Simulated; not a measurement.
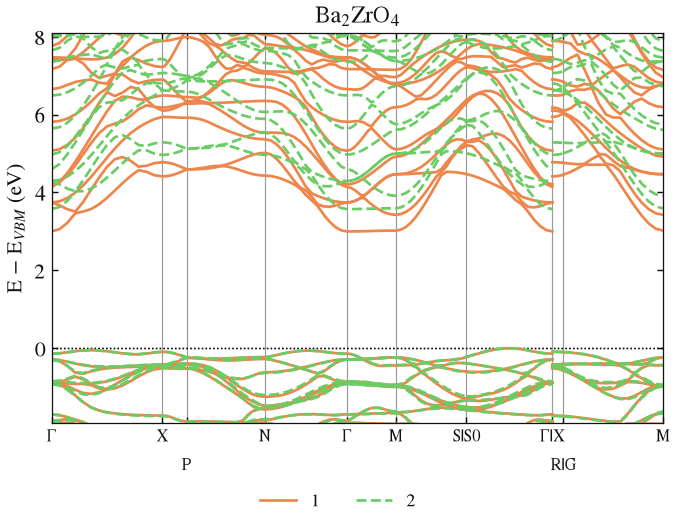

Band structures of Ba₂ZrO₄, space group I4/mmm (No. 139), 7 atoms in the cell, by two methods on the same cell. Each is counted from its own valence-band top.

**Which curve is which? The methods: PBEsol, r2SCAN.**

1 is PBEsol; 2 is r2SCAN. PBEsol gives a gap of 3.00 eV along the path and r2SCAN gives a gap of 3.57 eV along the path.

Settings. PBEsol: DFT PBEsol, scalar-relativistic, plane waves, PAW, no spin polarisation, 8×8×8 k mesh, 420 eV cutoff, Gaussian smearing of 0.02 eV. r2SCAN: DFT r2SCAN, scalar-relativistic, plane waves, PAW, no spin polarisation, 8×8×8 k mesh, 500 eV cutoff, Gaussian smearing of 0.02 eV.

Run times: of two timed runs behind this, the shorter needed 2.5 min of wall time and the longer 4.5 min, on one thread of Intel Xeon Platinum 8259CL (Skylake/Cascade Lake). Shared hosts; development build.
